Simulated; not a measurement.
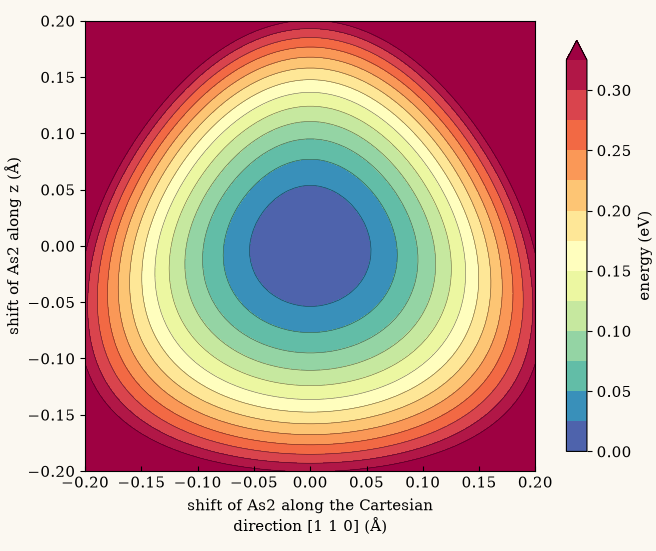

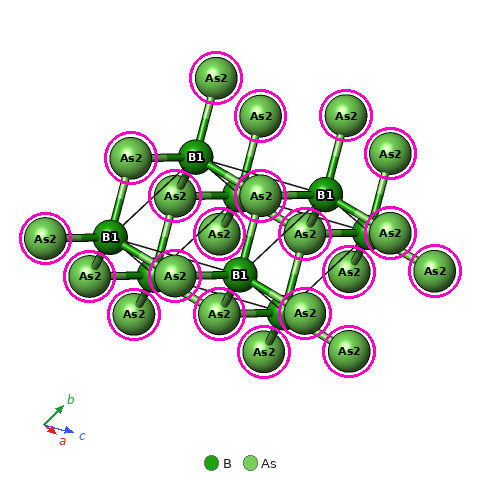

Energy landscape of BAs (F-43m, No. 216; 2 atoms in the cell). Atom As2 is moved over a plane while all other atoms and the cell stay fixed (its periodic images move with it) (x, y and z along the cube axes). The first coordinate is: shift of As2 along the Cartesian direction [1 1 0]; the second: shift of As2 along z. The grid has 5 × 5 points; 13 points were computed and 12 follow by symmetry. Points are written as (first, second). Energies: eV per cell, counted from the lowest grid point. The reference cell is the one listed in the database, not relaxed at this level. All numbers below come from DFT PBE, scalar-relativistic, plane waves, PAW. Settings: cutoff 420 eV, k-mesh 10×10×10, gaussian smearing 0.05 eV, no spin polarisation.

Drawn: filled contours, one colour for all values above the top of the scale. Between grid points the surface is interpolated. The second picture is the structure at the lowest point

Question: Where are the wells?

Answer: The lowest grid point is at (0.0 Å, 0.0 Å). It is the only kind of minimum in the scanned range. The highest grid point, (−0.2 Å, 0.2 Å), lies 0.861 eV above the lowest. Near the minimum the well is nearly round, with a curvature of about 17 eV/Å².
